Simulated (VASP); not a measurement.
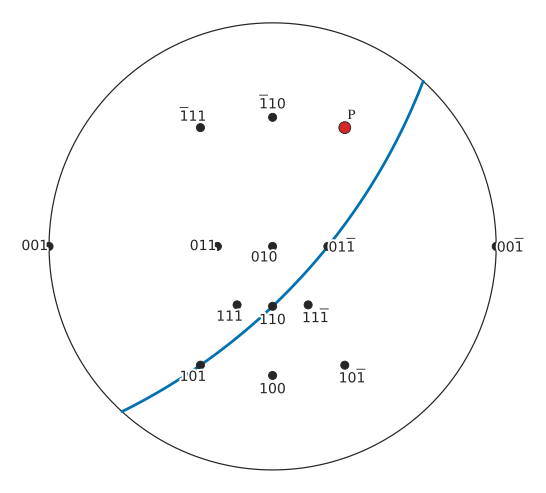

Crystal: GaP, coordinates from a relaxation with VASP Kohn-Sham DFT of a periodic cell, RPBE with D3(BJ), VASP PAW PBE potentials, recommended (VASP). Stereographic projection of plane normals (upper hemisphere) centred on (0 1 0). Geometry calculated from the standardised cell; symmetry tolerance 0.002 Å.

a = 3.732 Å, b = 3.732 Å, c = 6.141 Å, α = 90.00°, β = 90.00°, γ = 120.00°.

Question: Index the pole marked P.

Answer: P is (−1 1 −1), in four indices (−1 1 0 −1), 63.7° from the centre.

Question: Which zone does the coloured great circle trace?

Answer: The zone [1 −1 −1]: its poles satisfy h − k − l = 0.

Question: What is the angle between the normals of (1 1 0) and (1 0 0), and what are their d_hkl = 1/|g|?

Answer: 30.0°; d = 1.866 Å and 3.232 Å.

The RPBE+D3(BJ) cell relaxation behind this (4 atoms in its input) took 78 s of wall time on one MPI rank of Intel Xeon 6975P-C (Granite Rapids). Command: `mpirun -np 1 vasp_std > vasp.out`. The host was shared, so the time is rough.
